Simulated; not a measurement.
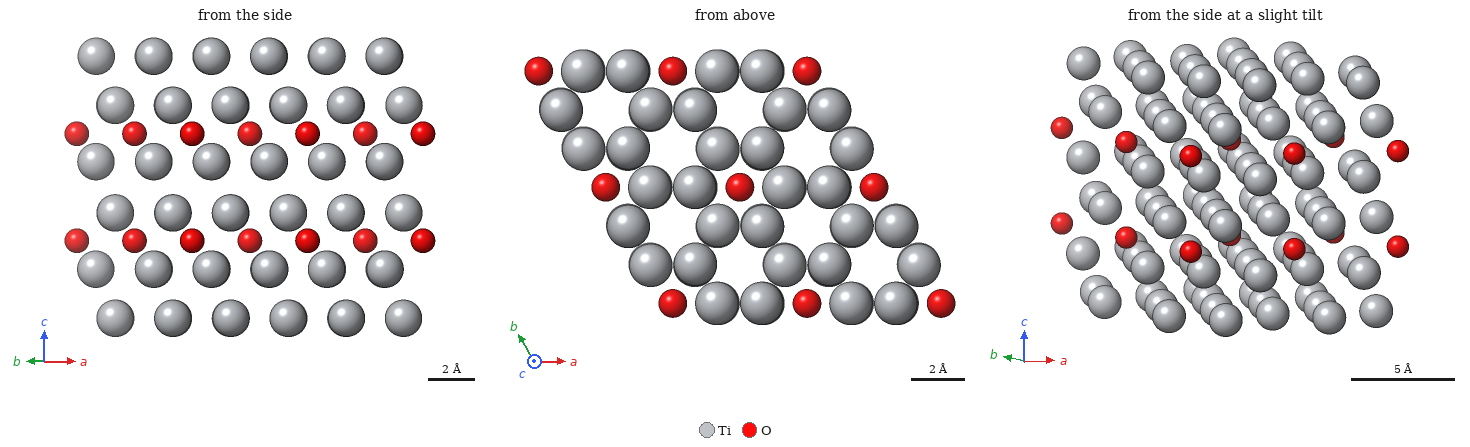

A spheres-only picture of a periodic slab, seen from the side, from above and from the side at a slight tilt. The surface normal points up in side views; the vacuum is left out. 2×2 cells are drawn in the plane, with atoms at the edges repeated.

The cell holds 18 Ti, 2 O. The slab was cut from bulk Ti6O (P-31m).

> With which atoms do the two faces end?

The top face ends in Ti, the bottom face in Ti. The two faces are alike.

> What is its extent along the surface normal?

About 12 Å from the lowest to the highest atom.

> Give the sequence of planes from the top.

Eight planes: Ti / Ti / O / Ti / Ti / O / Ti / Ti.

> Name the surface by its Miller indices.

(0 0 1).

The structure was taken from a structure based on an entry of the Crystallography Open Database, from which, or from its relaxed cell, a slab was cut. The atoms were relaxed in a fixed cell with DFT PBE, scalar-relativistic, plane waves, PAW.

Timing: the PBE relaxation behind this (20 atoms in its input) took 3 min of wall time on 2 threads of Intel Xeon 6975P-C (Granite Rapids), with a peak memory of 1.6 GiB. The host was shared, and the program was a development build.
